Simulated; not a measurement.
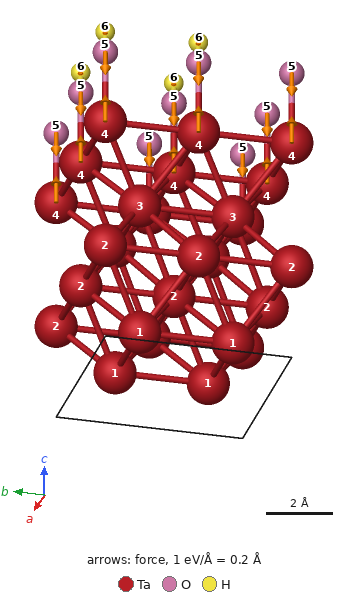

Starting geometry of a slab of composition Ta4HO (cut from the Fm-3m phase) with the computed forces as orange arrows. The picture is a ball-and-stick view of the 2 × 2 repeat of the cell, outlined in the plane, without the vacuum, seen from a free direction.

Case: OH put at a top Ta site. The slab is the (1 0 0) face of Ta with OH on it. 2 atoms are held fixed.

Level of theory: DFT PBEsol, scalar-relativistic, plane waves, PAW. Settings: plane-wave cutoff 420 eV; k-point mesh 10 × 10 × 1; occupations gaussian; smearing width 0.1 eV; no spin polarisation; dipole correction; atoms relaxed in a fixed cell; force threshold 0.03 eV/Å; at most 70 steps.

Question: Is this structure relaxed? If not, where do the atoms go?

Answer: It isn't relaxed: the largest force vector, on Ta4, is 4.60 eV/Å. The final displacements have little in common with the starting forces (cosine between the two patterns 0.24). H6 moves most: 1.84 Å at 51° to the normal (−c side). Largest moves by element: H 1.84 Å, O 1.68 Å, Ta 0.16 Å. The cell doesn't change. Near-neighbour distances that change, for instance: Ta4–O5 3.780 → 2.157 Å, Ta4–O5 (another image) 2.360 → 2.156 Å, Ta2–Ta3 3.040 → 2.977 Å, Ta3–Ta4 2.894 → 2.947 Å. New near contacts form, among them: Ta4–O5 (3.78 → 2.16 Å). Bond angles that change, for instance: Ta4–O5–H6 155.6° → 112.5°. The energy falls by 2.248 eV per cell of the calculation in 30 accepted moves (36 points after the start). Largest force component left free by the constraints: 4.6 eV/Å at the start, 0.01 eV/Å at the end. The line search rejected the trial steps at points 2, 10, 13, 25, 27, 35 of the run, counted from 0. The forces were under the threshold at step 15 (counted from 0), but the run went on from there. Cost: 16 min on 2 threads of Arm Neoverse V1, on a shared host, peak memory 0.63 GiB.

Limits of the set-up: the cell has an odd number of electrons but was run without spin polarisation; the periodic images lie only 3.0 Å apart, so the values are limited by the cell's size.
